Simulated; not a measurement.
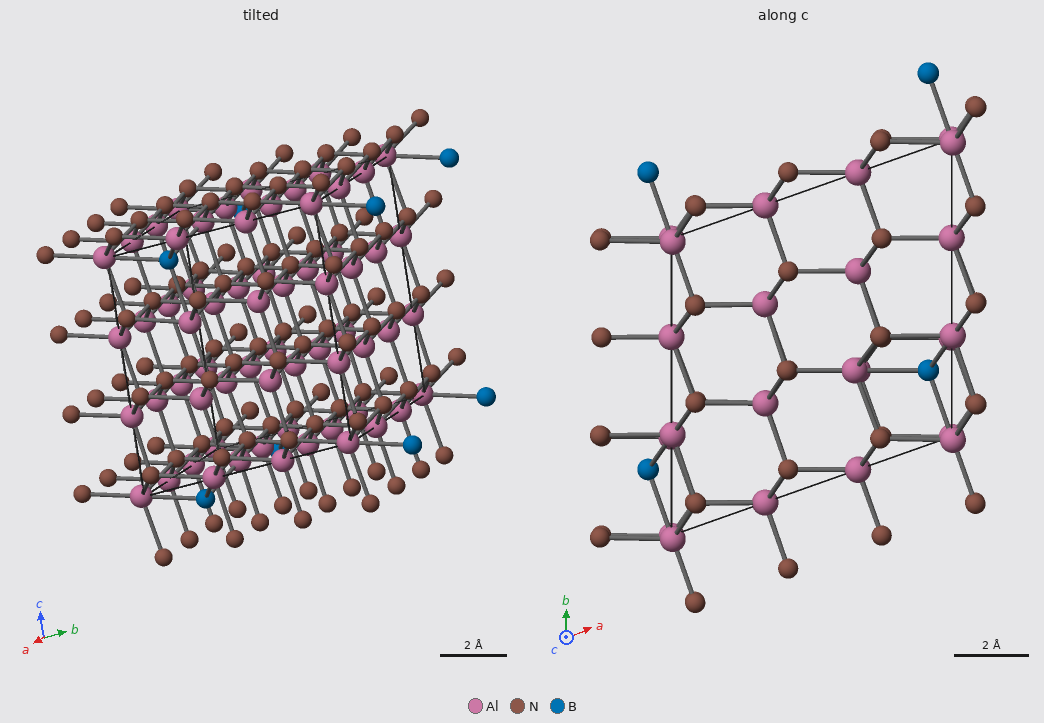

The crystal in a ball-and-stick representation, seen slightly off an axis and along the c axis. Lines trace the edges of the simulation cell. Some neighbours outside the box are added.

The composition is Al27BN27.

> What does the coordination shell of B look like?

Four Al in a tetrahedral arrangement at about 2.0 Å.

> What is N bonded to?

Four Al in a tetrahedral arrangement at about 1.8 to 2.0 Å.

> How far does the bonding extend?

The bonds build a three-dimensional framework.

Starting structure: a structure listed in the Materials Project, repeated into a supercell with a point defect put in. The atoms were relaxed in a fixed cell with DFT PBE, scalar-relativistic, plane waves, PAW.

Cost: the PBE relaxation behind this (55 atoms in its input) took 45 s (wall time) on 4 threads of Arm Neoverse N1, with a peak memory of 0.9 GiB. The host was shared with other jobs. The program was a development build.
